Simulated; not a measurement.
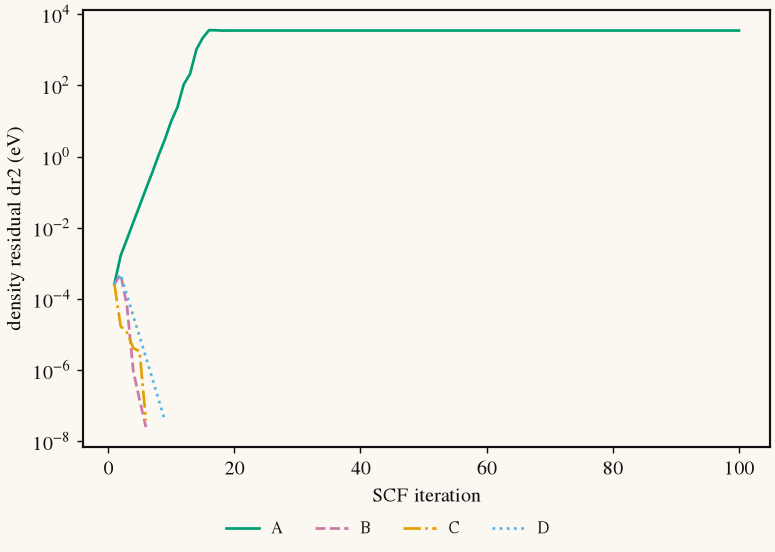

Several SCF runs on one cell, each with SCF settings of its own.
- system: CaF2 (Fm-3m, 3 atoms in the cell)
- method: unnamed code, DFT, PBE, PAW, plane waves, scalar-relativistic; cutoff 420 eV, 6×6×6 k-mesh, Gaussian smearing of 0.1 eV
All start from atomic densities corrected by a trained network.

A: linear mixing, beta 0.9, no preconditioner
B: default SCF settings
C: Broyden, beta 0.1, history 4, no preconditioner
D: linear mixing, beta 0.5, no preconditioner

### Which runs converged, and in how many iterations?

Run B converged in 6 iterations. Run C converged in 6 iterations. Run D converged in 9 iterations. Run A stopped unconverged after 100 (the residual grew by about 7 orders of magnitude and ended in a two-step oscillation of the energy, not drawn).

The converged runs agree in energy within 1 meV per atom.

Timing: 4 timed runs behind this (inputs of 3 atoms; 1 unconverged or failed) lasted 0.42 to 13 s of wall time each, on 2 threads of Intel Xeon at 2.6 GHz (Ice Lake). The hosts were shared, and the program was a development build.
